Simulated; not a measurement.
## Run report: EuNbO₃, single-point calculation (part 2 of 3)

The same run, continued: EuNbO₃ (10 atoms in the cell); DFT, PBE, PAW, plane waves, scalar-relativistic; cutoff 420 eV, 2×3×3 k-mesh, Fermi–Dirac smearing of 0.03 eV, non-collinear spins. The structure derives from an entry of the Crystallography Open Database. It belongs to a series of runs on one base structure; here: parallel moments fanned out by 30 degrees.

Geometry of the input (Å; fractional positions):
```
8.0551  0.0000  0.0000
0.0000  4.0275  0.0000
0.0000  0.0000  4.0275
Eu 0.2500  0.5000  0.5000
Eu 0.7500  0.5000  0.5000
Nb 0.0000  0.0000  0.0000
Nb 0.5000  0.0000  0.0000
O  0.2500  0.0000  0.0000
O  0.7500  0.0000  0.0000
O  0.0000  0.5000  0.0000
O  0.5000  0.5000  0.0000
O  0.0000  0.0000  0.5000
O  0.5000  0.0000  0.5000
```

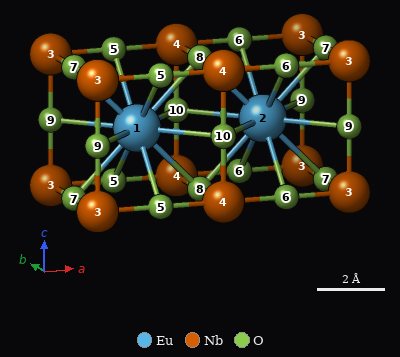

*The structure as given in the input (ball-and-stick view of the cell of the calculation, seen slightly off an axis; atoms are numbered from 1 in the order of the input).*

## Output, continued
```
SCF iter  44: F=—  HF=-30054.962325 eV  |F-HF|=—  |Δ(HF+E_count)|=   3.81e-6  Δρ=9.57e-4  dr2=2.82e-6  dr2_m=2.81e-4  ethr=3.68e-11  |M|=1.35e1 ∫|m|=1.43e1 μB  |m|>n=0.0e0 m-floor=0.0e0 τ_xc=3.0e-3 mc-row=0.0e0  β_m=0.01  ⟨swp⟩=7.5  Hψ=3249  notcnv=0  defer=42
SCF iter  45: F=—  HF=-30054.962333 eV  |F-HF|=—  |Δ(HF+E_count)|=   7.81e-6  Δρ=2.32e-4  dr2=2.49e-7  dr2_m=2.14e-5  ethr=3.68e-11  |M|=1.35e1 ∫|m|=1.43e1 μB  |m|>n=0.0e0 m-floor=0.0e0 τ_xc=3.2e-3 mc-row=0.0e0  β_m=0.00  ⟨swp⟩=7.5  Hψ=2980  notcnv=0  defer=42
SCF iter  46: F=—  HF=-30054.962352 eV  |F-HF|=—  |Δ(HF+E_count)|=   1.90e-5  Δρ=3.29e-4  dr2=3.85e-7  dr2_m=3.78e-5  ethr=3.68e-11  |M|=1.35e1 ∫|m|=1.43e1 μB  |m|>n=0.0e0 m-floor=0.0e0 τ_xc=3.1e-3 mc-row=0.0e0  β_m=0.00  ⟨swp⟩=7.3  Hψ=2962  notcnv=0  defer=42
SCF iter  47: F=—  HF=-30054.962346 eV  |F-HF|=—  |Δ(HF+E_count)|=   6.07e-6  Δρ=1.63e-4  dr2=1.12e-6  dr2_m=1.33e-5  ethr=3.68e-11  |M|=1.35e1 ∫|m|=1.43e1 μB  |m|>n=0.0e0 m-floor=0.0e0 τ_xc=3.4e-3 mc-row=0.0e0  β_m=0.00  ⟨swp⟩=6.2  Hψ=2454  notcnv=0  defer=42
SCF iter  48: F=—  HF=-30054.962356 eV  |F-HF|=—  |Δ(HF+E_count)|=   9.51e-6  Δρ=1.36e-4  dr2=8.52e-7  dr2_m=8.21e-6  ethr=3.68e-11  |M|=1.35e1 ∫|m|=1.43e1 μB  |m|>n=0.0e0 m-floor=0.0e0 τ_xc=3.4e-3 mc-row=0.0e0  β_m=0.00  ⟨swp⟩=7.0  Hψ=2808  notcnv=0  defer=42
SCF iter  49: F=—  HF=-30054.962357 eV  |F-HF|=—  |Δ(HF+E_count)|=   1.85e-6  Δρ=1.35e-4  dr2=1.18e-6  dr2_m=9.90e-6  ethr=3.68e-11  |M|=1.35e1 ∫|m|=1.43e1 μB  |m|>n=0.0e0 m-floor=0.0e0 τ_xc=3.4e-3 mc-row=0.0e0  β_m=0.00  ⟨swp⟩=4.8  Hψ=2034  notcnv=0  defer=42
SCF iter  50: F=—  HF=-30054.962358 eV  |F-HF|=—  |Δ(HF+E_count)|=   9.67e-7  Δρ=4.24e-4  dr2=4.29e-6  dr2_m=5.91e-5  ethr=3.68e-11  |M|=1.35e1 ∫|m|=1.43e1 μB  |m|>n=0.0e0 m-floor=0.0e0 τ_xc=3.3e-3 mc-row=0.0e0  β_m=0.01  ⟨swp⟩=6.2  Hψ=2405  notcnv=0  defer=42  recentre
SCF iter  51: F=—  HF=-30054.962355 eV  |F-HF|=—  |Δ(HF+E_count)|=   3.49e-6  Δρ=5.49e-4  dr2=5.43e-6  dr2_m=9.54e-5  ethr=3.68e-11  |M|=1.35e1 ∫|m|=1.43e1 μB  |m|>n=0.0e0 m-floor=0.0e0 τ_xc=3.2e-3 mc-row=0.0e0  β_m=0.07  ⟨swp⟩=4.0  Hψ=1861  notcnv=0  defer=42
SCF iter  52: F=—  HF=-30054.962364 eV  |F-HF|=—  |Δ(HF+E_count)|=   9.21e-6  Δρ=1.37e-4  dr2=1.07e-6  dr2_m=1.06e-5  ethr=3.68e-11  |M|=1.35e1 ∫|m|=1.43e1 μB  |m|>n=0.0e0 m-floor=0.0e0 τ_xc=3.5e-3 mc-row=0.0e0  ⟨swp⟩=34.2  Hψ=5229  notcnv=0
Mixer restart at iter 52: flushing history
iteration 52: the SCF's residuals had fallen too slowly under its mixing. It goes on by minimising its free energy, and can end on another state than longer mixing would; under `scf.algorithm: density_mixing` no SCF does so, but by `scf.convergence.dm_fallback`
SCF iter  53: F=—  HF=-30054.962394 eV  |F-HF|=—  |Δ(HF+E_count)|=   2.97e-5  Δρ=4.63e-5  dr2=4.54e-7  dr2_m=7.78e-7  ethr=3.68e-11  |M|=1.35e1 ∫|m|=1.43e1 μB  |m|>n=0.0e0 m-floor=0.0e0 τ_xc=9.1e-4 mc-row=0.0e0  ⟨swp⟩=13.8  Hψ=6869  notcnv=0
SCF iter  54: F=—  HF=-30054.962395 eV  |F-HF|=—  |Δ(HF+E_count)|=   1.02e-6  Δρ=3.44e-5  dr2=5.62e-8  dr2_m=3.58e-7  ethr=3.68e-11  |M|=1.35e1 ∫|m|=1.43e1 μB  |m|>n=0.0e0 m-floor=0.0e0 τ_xc=7.8e-4 mc-row=0.0e0  ⟨swp⟩=8.8  Hψ=4072  notcnv=0
SCF iter  55: F=—  HF=-30054.962395 eV  |F-HF|=—  |Δ(HF+E_count)|=   1.34e-7  Δρ=3.41e-5  dr2=1.48e-8  dr2_m=3.51e-7  ethr=3.68e-11  |M|=1.35e1 ∫|m|=1.43e1 μB  |m|>n=0.0e0 m-floor=0.0e0 τ_xc=7.8e-4 mc-row=0.0e0  ⟨swp⟩=5.7  Hψ=3481  notcnv=0
SCF iter  56: F=—  HF=-30054.962398 eV  |F-HF|=—  |Δ(HF+E_count)|=   3.06e-6  Δρ=3.09e-5  dr2=1.98e-7  dr2_m=3.26e-7  ethr=1.54e-11  |M|=1.35e1 ∫|m|=1.43e1 μB  |m|>n=0.0e0 m-floor=0.0e0 τ_xc=7.5e-4 mc-row=0.0e0  ⟨swp⟩=6.2  Hψ=4140  notcnv=0
SCF iter  57: F=—  HF=-30054.962398 eV  |F-HF|=—  |Δ(HF+E_count)|=   4.12e-8  Δρ=3.27e-5  dr2=9.75e-8  dr2_m=3.20e-7  ethr=1.54e-11  |M|=1.35e1 ∫|m|=1.43e1 μB  |m|>n=0.0e0 m-floor=0.0e0 τ_xc=7.5e-4 mc-row=0.0e0  ⟨swp⟩=5.8  Hψ=3508  notcnv=0
SCF iter  58: F=—  HF=-30054.962398 eV  |F-HF|=—  |Δ(HF+E_count)|=   1.89e-7  Δρ=3.23e-5  dr2=8.92e-9  dr2_m=3.17e-7  ethr=1.54e-11  |M|=1.35e1 ∫|m|=1.43e1 μB  |m|>n=0.0e0 m-floor=0.0e0 τ_xc=7.4e-4 mc-row=0.0e0  ⟨swp⟩=5.3  Hψ=3225  notcnv=0
SCF iter  59: F=—  HF=-30054.962411 eV  |F-HF|=—  |Δ(HF+E_count)|=   1.29e-5  Δρ=2.06e-5  dr2=1.73e-7  dr2_m=1.67e-7  ethr=9.30e-12  |M|=1.35e1 ∫|m|=1.43e1 μB  |m|>n=0.0e0 m-floor=0.0e0 τ_xc=5.9e-4 mc-row=0.0e0  ⟨swp⟩=7.8  Hψ=4253  notcnv=0
SCF iter  60: F=—  HF=-30054.962432 eV  |F-HF|=—  |Δ(HF+E_count)|=   2.13e-5  Δρ=1.35e-5  dr2=1.49e-7  dr2_m=2.90e-8  ethr=9.30e-12  |M|=1.36e1 ∫|m|=1.43e1 μB  |m|>n=0.0e0 m-floor=0.0e0 τ_xc=1.3e-4 mc-row=0.0e0  ⟨swp⟩=9.3  Hψ=3861  notcnv=0
SCF iter  61: F=-30054.962432 eV  HF=-30054.962432 eV  |F-HF|=1.02e-8  |Δ(HF+E_count)|=   3.12e-8  Δρ=5.38e-6  dr2=6.00e-9  dr2_m=9.30e-9  ethr=9.30e-12  |M|=1.36e1 ∫|m|=1.43e1 μB  |m|>n=0.0e0 m-floor=0.0e0 τ_xc=1.2e-4 mc-row=0.0e0  ⟨swp⟩=5.5  Hψ=2976  notcnv=0
SCF iter  62: F=-30054.962432 eV  HF=-30054.962432 eV  |F-HF|=1.02e-8  |Δ(HF+E_count)|=  3.64e-12  Δρ=5.38e-6  dr2=6.00e-9  dr2_m=9.30e-9  ethr=6.25e-12  |M|=1.36e1 ∫|m|=1.43e1 μB  |m|>n=0.0e0 m-floor=0.0e0 τ_xc=1.2e-4 mc-row=0.0e0  ⟨swp⟩=3.5  Hψ=2842  notcnv=0
SCF 1, on 116 bands, converged in 62 iterations: F = -30054.962432 eV; the run's SCF on all bands comes behind
  greatest PAW one-centre occupation: 0.999 electrons in one spin orbital (limit 2), on the Nb atom at site 3 (counted from 0), in its partial waves of l = 0
The result of the SCF on 116 bands, without a stress, told ahead of the SCF on all bands, whose result is the run's:
SCF converged after 62 iterations
Magnetization: |M| = 13.5561 μB,  M = (-0.0000, +0.0000, +13.5561) μB
Absolute magnetization: 14.2718 μB (∫|m|, with the PAW one-centre terms)
  site 0: m = (+0.0565, -0.0000, +6.7879) μB, |m| = 6.7882 μB  (R = 1.17 Å)
  site 1: m = (-0.0565, +0.0000, +6.7879) μB, |m| = 6.7882 μB  (R = 1.17 Å)
  site 2: m = (+0.0000, -0.0000, -0.0693) μB, |m| = 0.0693 μB  (R = 0.83 Å)
  site 3: m = (-0.0000, +0.0000, -0.0693) μB, |m| = 0.0693 μB  (R = 0.83 Å)
  site 4: m = (+0.0000, +0.0000, -0.0382) μB, |m| = 0.0382 μB  (R = 0.83 Å)
  site 5: m = (-0.0000, -0.0000, -0.0382) μB, |m| = 0.0382 μB  (R = 0.83 Å)
  site 6: m = (-0.0000, +0.0000, -0.0050) μB, |m| = 0.0050 μB  (R = 0.83 Å)
  site 7: m = (+0.0000, -0.0000, -0.0050) μB, |m| = 0.0050 μB  (R = 0.83 Å)
  site 8: m = (-0.0000, -0.0000, -0.0050) μB, |m| = 0.0050 μB  (R = 0.83 Å)
  site 9: m = (+0.0000, +0.0000, -0.0050) μB, |m| = 0.0050 μB  (R = 0.83 Å)
Free energy (F): -30054.962432 eV
Harris-Foulkes:  -30054.962432 eV  (|F-HF|=1.02e-8)
Internal energy: -30054.960452 eV  (E = F + TS)
E sigma→0 (E₀):  -30054.961442 eV
Entropy (-TS):   -0.001980 eV (-0.198 meV/atom)
Fermi energy:    15.533717 eV
--- Per-component energies (eV) ---
  E_band       = -21.990012
  E_kinetic    = 2549.238934
  E_local      = -6555.397974  (includes V_loc(G=0)·N_el)
  E_nonlocal   = 1480.254542
  E_hartree    = 2392.725558
  E_xc         = -1152.290146
  E_vxc        = -1402.072321  (∫ρ·V_xc dr)
  E_paw        = -19875.613828  (= ΣΔE_a)
  E_vpaw       = -879.472580  (= ΣTr[D̂ρ^β])
  E_aug_tail   = 0.014562  (compensation charges beyond the density's cutoff)
  E_ewald      = -8893.892100
  E_smearing   = -0.001980  (= −TS)
  E_closure    = 0.000000  (closes the sum)
  Σ components = -30054.962432   (vs F -30054.962432, Δ=0.00e0)
--- Forces (eV/Å), atoms counted from 1 ---
  atom   1  Eu     0.00000394    -0.00000000    -0.00000000
  atom   2  Eu     0.00000394    -0.00000000     0.00000000
  atom   3  Nb    -0.00001308    -0.00000000     0.00000000
  atom   4  Nb    -0.00001308    -0.00000000    -0.00000000
  atom   5  O      0.00000866     0.00000000     0.00000000
  atom   6  O      0.00000866    -0.00000000     0.00000000
  atom   7  O     -0.00000226     0.00000000    -0.00000000
  atom   8  O     -0.00000226     0.00000000    -0.00000000
  atom   9  O     -0.00000226    -0.00000000     0.00000000
  atom  10  O     -0.00000226     0.00000000     0.00000000
  max |Σ_I F_I| component: 9.99e-6 eV/Å
--- Band table (eV; the first three rows and the last of 6) ---
  k-point 0: bands = ["-41.5273", "-41.5251", "-41.4456", "-41.4434", "-26.6790", "-26.6711", "-23.5764", "-23.5657", "-17.8554", "-17.7705", "-17.7705", "-17.7646", "-17.7646", "-17.7285", "-17.7011", "-17.6981", "-17.6981", "-17.6921", "-17.6921", "-17.5706", "-6.5469", "-5.8976", "-5.5787", "-5.5761", "-5.4779", "-5.4646", "-5.4646", "-5.4435", "-5.4435", "-5.1011", "-5.0915", "-5.0724", "-5.0619", "-4.9473", "-4.8978", "-4.3507", "-4.0028", "-3.9442", "-3.1728", "-3.1578", "-3.1578", "-3.1251", "-3.1251", "-2.6954", "7.1695", "7.1924", "8.9971", "9.0867", "9.1132", "9.1132", "9.1592", "9.1592", "9.1890", "9.1890", "9.2022", "9.2022", "9.2941", "9.2941", "9.3109", "9.3572", "9.3572", "9.3843", "9.4786", "9.5520", "10.1828", "10.2179", "10.2922", "10.2922", "10.2976", "10.2976", "10.7550", "10.7550", "10.7567", "10.7567", "11.0243", "11.0243", "11.0304", "11.0304", "11.1269", "11.1356", "13.8357", "13.8721", "13.8727", "13.8727", "13.9226", "13.9391", "13.9391", "14.1319", "14.6893", "14.7485", "14.7614", "14.7614", "14.7727", "14.8454", "14.8454", "14.8458", "14.8552", "14.8552", "14.9009", "14.9049", "14.9049", "15.1169", "15.9590", "15.9966", "16.3866", "16.5274", "16.5274", "16.7219", "16.7450", "16.7450", "16.7661", "16.8969", "17.7593", "17.7704", "18.0812", "18.0837"]
  k-point 1: bands = ["-41.5256", "-41.5234", "-41.4439", "-41.4417", "-26.6732", "-26.6646", "-23.5685", "-23.5558", "-17.8897", "-17.8884", "-17.8554", "-17.8199", "-17.8174", "-17.7660", "-17.7604", "-17.7273", "-17.6966", "-17.6935", "-17.6879", "-17.5660", "-6.3498", "-6.1110", "-5.7608", "-5.7352", "-5.4625", "-5.4493", "-5.4217", "-5.4192", "-5.0861", "-4.9643", "-4.9531", "-4.7395", "-4.5500", "-4.4838", "-4.3912", "-4.3474", "-4.0464", "-3.6652", "-3.1487", "-3.1341", "-3.0873", "-2.8105", "-2.8074", "-2.7733", "7.1359", "7.1625", "7.1855", "7.2283", "7.6528", "7.6539", "7.6738", "7.6828", "8.6719", "8.7130", "8.8299", "8.8537", "9.0653", "9.0882", "9.1263", "9.1403", "9.3108", "9.3833", "9.3857", "9.4141", "9.4636", "9.4714", "9.7146", "9.7586", "9.7895", "9.8107", "9.8184", "9.9028", "10.3516", "10.3517", "10.8499", "10.8679", "10.9445", "10.9618", "11.1519", "11.1667", "13.9939", "14.0648", "14.7000", "14.7120", "14.7195", "14.7266", "14.7582", "14.7616", "14.7664", "14.7705", "14.7813", "14.7987", "14.8124", "14.8512", "14.8534", "15.0380", "15.8232", "15.8289", "15.9060", "15.9380", "15.9963", "16.0733", "16.5728", "16.7456", "17.0020", "17.0575", "17.2596", "17.3601", "17.9376", "18.0398", "18.1032", "18.1763", "18.2218", "18.5062", "18.6028", "18.6519"]
  k-point 2: bands = ["-41.5239", "-41.5217", "-41.4422", "-41.4400", "-26.6668", "-26.6585", "-23.5590", "-23.5471", "-17.8896", "-17.8877", "-17.8836", "-17.8824", "-17.8510", "-17.8186", "-17.8172", "-17.8124", "-17.8111", "-17.7225", "-17.6923", "-17.5616", "-6.0553", "-5.8309", "-5.8276", "-5.6718", "-5.5920", "-5.4400", "-5.3218", "-4.7835", "-4.7499", "-4.7323", "-4.6256", "-4.4239", "-4.4150", "-4.2945", "-4.2277", "-4.1589", "-4.1052", "-3.7815", "-3.3338", "-3.1260", "-3.1140", "-3.0107", "-2.9208", "-2.8110", "7.1350", "7.1624", "7.3115", "7.3904", "7.5522", "7.5560", "7.5709", "7.5739", "7.5924", "7.6228", "7.7852", "7.8033", "7.8078", "7.8432", "7.8630", "7.9573", "8.0750", "8.1387", "8.7793", "8.8130", "8.8680", "8.8847", "9.8298", "9.8537", "10.1227", "10.1540", "10.5945", "10.6168", "10.7714", "10.8054", "10.8864", "10.9115", "11.0434", "11.0458", "11.2230", "11.2283", "14.6967", "14.7096", "14.7171", "14.7211", "14.7231", "14.7455", "14.7660", "14.7715", "14.7847", "14.8051", "14.8142", "14.8225", "14.8236", "14.8693", "15.8558", "15.9749", "16.1200", "16.1358", "16.4339", "16.5534", "16.7967", "16.8033", "17.1522", "17.1794", "17.3012", "17.4661", "17.9384", "18.2238", "18.2298", "18.3952", "18.4798", "18.6393", "18.7139", "18.8025", "18.9229", "18.9247"]
  k-point 5: bands = ["-41.5228", "-41.5228", "-41.4411", "-41.4411", "-26.6626", "-26.6626", "-23.5531", "-23.5531", "-17.8860", "-17.8860", "-17.8857", "-17.8857", "-17.8148", "-17.8148", "-17.8148", "-17.8148", "-17.7729", "-17.7729", "-17.6433", "-17.6433", "-5.9042", "-5.9042", "-5.7220", "-5.7220", "-5.6019", "-5.6019", "-4.9582", "-4.9582", "-4.5992", "-4.5992", "-4.4943", "-4.4943", "-4.3509", "-4.3509", "-4.2479", "-4.2479", "-4.1838", "-4.1838", "-3.2235", "-3.2235", "-3.1064", "-3.1064", "-2.8500", "-2.8500", "7.4444", "7.4444", "7.5113", "7.5113", "7.5628", "7.5628", "7.5818", "7.5818", "7.8536", "7.8536", "7.8667", "7.8667", "8.1048", "8.1048", "8.1800", "8.1800", "8.2356", "8.2356", "8.3007", "8.3007", "8.7820", "8.7820", "8.8015", "8.8015", "10.6440", "10.6440", "10.6492", "10.6492", "10.7084", "10.7084", "10.7256", "10.7256", "10.9549", "10.9549", "10.9688", "10.9688", "14.7129", "14.7129", "14.7169", "14.7169", "14.7457", "14.7457", "14.7649", "14.7649", "14.7846", "14.7846", "14.7868", "14.7868", "14.8784", "14.8784", "16.4197", "16.4197", "16.4352", "16.4352", "16.5011", "16.5011", "16.5691", "16.5691", "16.6672", "16.6672", "16.6866", "16.6866", "18.1971", "18.1971", "18.4922", "18.4922", "18.6455", "18.6455", "18.9176", "18.9176", "19.0525", "19.0525"]
Of that result alone: the last iteration of the SCF fills more bands at one k-point than at another: 94 at k=2 and 106 at k=3 (a band counts as filled where it holds over half of its capacity, the bands of one level by their mean; [...]
Bands: 122, of which v1, the nominal top of the filled ones, is band 96 counted from 1 (95 counted from 0)
Moments: of one size on atoms that these operations exchange, one fixing the others by the rotation that the starting moments gave each, and all in one plane where the starting moments lie in one or along one axis (crystal.symmetry.detect: false holds none)
Initial density: handed on by an earlier stage of this run
Starting moments: Σ|m| = 16 μB on 4 of 10 sites; this step starts from the density that it was given
iter 1 solved again at ethr=2.53e-7 eV; its pass at ethr=3.10e-3 eV (dr2=2.43e-4 eV) is discarded
SCF iter   1: F=—  HF=-30054.962099 eV  |F-HF|=—  |Δ(HF+E_count)|=         —  Δρ=5.41e-6  dr2=7.07e-9  dr2_m=9.70e-9  ethr=2.53e-7  |M|=1.36e1 ∫|m|=1.43e1 μB  |m|>n=0.0e0 m-floor=0.0e0 τ_xc=1.2e-4 mc-row=0.0e0  β_m=0.30  ⟨swp⟩=5.5  Hψ=5317  notcnv=0
eigensolver tolerance schedule: the retry pair's looser diagonalisation over-reported the residual by 34354.77 of it (diagonalisation noise at an unbounded share of the residual, at the tolerance the schedule requests for it); recorded, not acted on — ethr = c·dr2/N_el stays at c = 1.0e-1
preconditioner: auto → Resta (q_TF=auto, 2.592 Å⁻¹)  ε∞=6.9  [insulator: Δε(μ)=0.234 eV  Ē_g=11.706 eV  σ=0.030 eV  W_gap=0.96  n_scr=38 (ndim 8)  ℏωp=28.3 eV  f_vac=0.002  D(μ)=0.43/eV (n_scr^D=0)  ε∞_Penn≈6.9]
spin=Noncollinear: Resta preconditioning applied to the charge; magnetization (m_x, m_y, m_z) channels mix plain (no charge-response kernel on spin).
SCF iter   2: F=—  HF=-30054.962432 eV  |F-HF|=—  |Δ(HF+E_count)|=   3.33e-4  Δρ=5.39e-6  dr2=6.12e-9  dr2_m=9.36e-9  ethr=7.37e-12  |M|=1.36e1 ∫|m|=1.43e1 μB  |m|>n=0.0e0 m-floor=0.0e0 τ_xc=1.2e-4 mc-row=0.0e0  β_m=0.43  ⟨swp⟩=13.0  Hψ=4240  notcnv=0
SCF iter   3: F=-30054.962432 eV  HF=-30054.962432 eV  |F-HF|=2.26e-10  |Δ(HF+E_count)|=   1.67e-8  Δρ=5.24e-6  dr2=5.49e-10  dr2_m=8.24e-9  ethr=6.38e-12  |M|=1.36e1 ∫|m|=1.43e1 μB  |m|>n=0.0e0 m-floor=0.0e0 τ_xc=1.2e-4 mc-row=0.0e0  ⟨swp⟩=2.7  Hψ=2574  notcnv=0
the last iteration of the SCF fills more bands at one k-point than at another: 94 at k=2 and 106 at k=3 (a band counts as filled where it holds over half of its capacity, the bands of one level by their mean; [...]
SCF 2 converged in 3 iterations: F = -30054.962432 eV  dr2 = 5.49e-10
```

Run time: the run behind this (10 atoms in its input) took 2.9 min on 4 threads of Arm Neoverse V1, with a peak memory of 1.3 GiB. Command: `dft run input.yaml --threads 4 --pin off --max-ram 9216MiB --backend cpu --events-out ev --progress --plain --runs-dir out`. The host was shared, and the program was a development build.
